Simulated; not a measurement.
System: SrTl, space group Pm-3m (No. 221).

Structure:
```yaml
crystal:
  lattice:
    - [4.06737, 0.00000, 0.00000]
    - [0.00000, 4.06737, 0.00000]
    - [0.00000, 0.00000, 4.06737]
  atoms:
    - { symbol: Sr, position: [0.00000, 0.00000, 0.00000] }
    - { symbol: Tl, position: [0.50000, 0.50000, 0.50000] }
```

Computed with an electronic-structure code: third-order Birch-Murnaghan fit to density functional energies at scaled volumes of the given relaxed cell, shape and atoms relaxed at each volume (as far as symmetry leaves them free); energies count from the fitted minimum; plane waves with PAW datasets, Γ-centred k mesh. Level: r2SCAN, no spin polarisation.

- wave cutoff: 500 eV
- k mesh: 10×10×10
- occupations: Gaussian
- smearing width: 0.1 eV

Predict the energy above the minimum against volume. The volume takes the values 29.607, 30.616, 31.626, 32.635, 33.644, 34.653, 35.663, 37.009 Å³/atom.

A third-order Birch–Murnaghan fit gives V0 = 33.65 Å³/atom, B0 = 29.9 GPa and B′ = 4.7. The energy above the minimum is 57.9 meV/atom at volume 29.607 Å³/atom and 26.1 meV/atom at 37.009 Å³/atom; the lowest computed point is at volume 33.644 Å³/atom (0.0 meV/atom), and no other minimum shows. The solid is metallic at every point.

```json
{"volume (Å³/atom)": "29.607", "energy above the minimum (meV/atom)": "57.9"}
{"volume (Å³/atom)": "30.616", "energy above the minimum (meV/atom)": "30.6"}
{"volume (Å³/atom)": "31.626", "energy above the minimum (meV/atom)": "12.8"}
{"volume (Å³/atom)": "32.635", "energy above the minimum (meV/atom)": "3.0"}
{"volume (Å³/atom)": "33.644", "energy above the minimum (meV/atom)": "0.0"}
{"volume (Å³/atom)": "34.653", "energy above the minimum (meV/atom)": "2.6"}
{"volume (Å³/atom)": "35.663", "energy above the minimum (meV/atom)": "10.0"}
{"volume (Å³/atom)": "37.009", "energy above the minimum (meV/atom)": "26.1"}
```

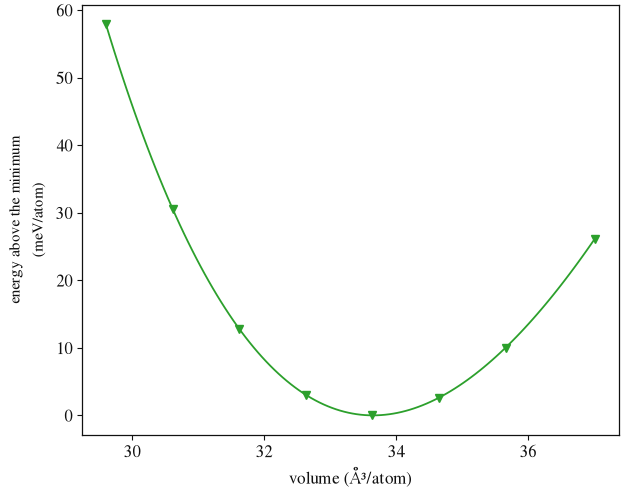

Wall times with 2 atoms in the input, where recorded: r2SCAN single point (7 runs), 6.3 to 10 s each; r2SCAN cell relaxation, 37 s. They ran on one thread of AMD EPYC 7R43 (Zen 3) or Arm Neoverse V2. Launch command: `dft run input.yaml --threads 1 --pin off --max-ram 2560MiB --backend cpu --events-out ev --progress --plain --runs-dir out`. The times give a sense of scale, and aren't a controlled comparison. The hosts were shared, so the times are rough. The program was a development build.
